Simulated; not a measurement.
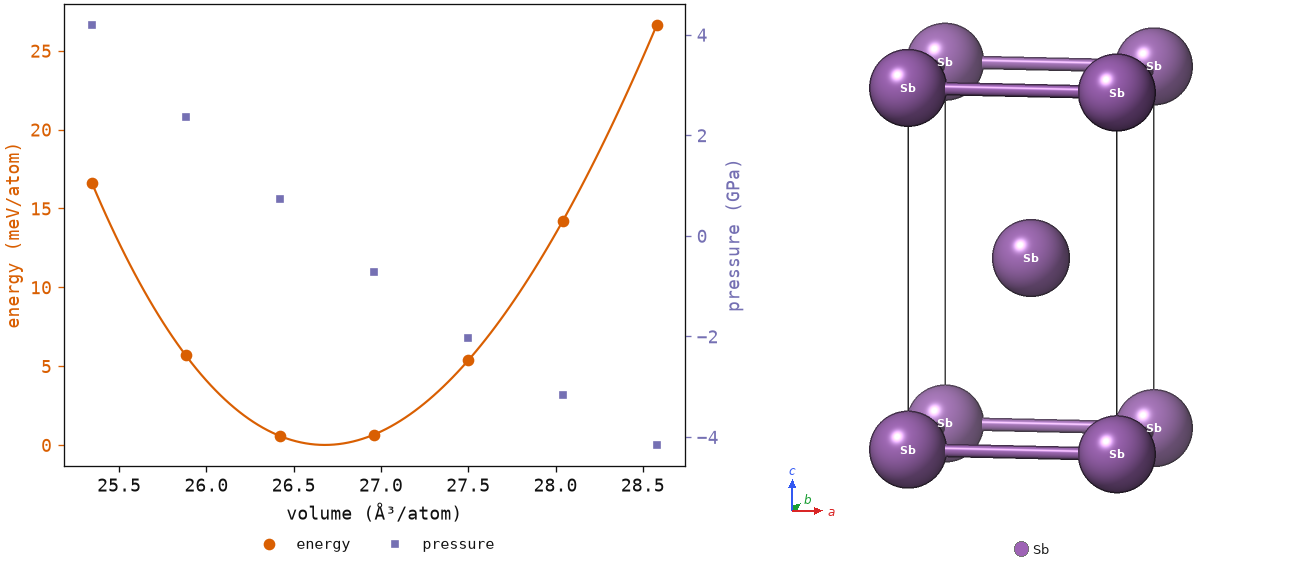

The plot gives the computed energy and pressure against volume for Sb, space group I4/mmm (No. 139). The conventional cell is drawn beside the plot.

Cell as given: a = 3.511 Å, b = 3.511 Å, c = 3.511 Å, α = 126.63°, β = 126.63°, γ = 78.85°; 1 atom.

How it was computed, with an electronic-structure code: plane-wave DFT, no spin polarisation; energies at scaled volumes of the given cell, shape and fractions fixed, counted from the fit's minimum, third-order Birch-Murnaghan fit. Level: PBE0.

```
       setting        value
        k mesh        6×6×6
   occupations  Fermi–Dirac
smearing width      0.05 eV
    potentials   built-in PAW
   wave cutoff       420 eV
density cutoff      1680 eV
```

The numbers behind the figure:

```csv
volume (Å³/atom),energy (meV/atom),pressure (GPa)
25.34,16.60,4.19
25.88,5.67,2.36
26.42,0.56,0.73
26.96,0.65,-0.73
27.50,5.37,-2.03
28.04,14.20,-3.17
28.58,26.61,-4.16
```

Keep in mind: coarse k mesh; the atomic fractions, and in a volume scan the shape, are frozen while scaling, which makes layered, chain and framework solids too stiff.

Timing: the PBE0 equation of state behind this needed 73 s of wall time on 2 threads of Intel Xeon Platinum 8488C (Sapphire Rapids). The host was shared, and the program was a development build.
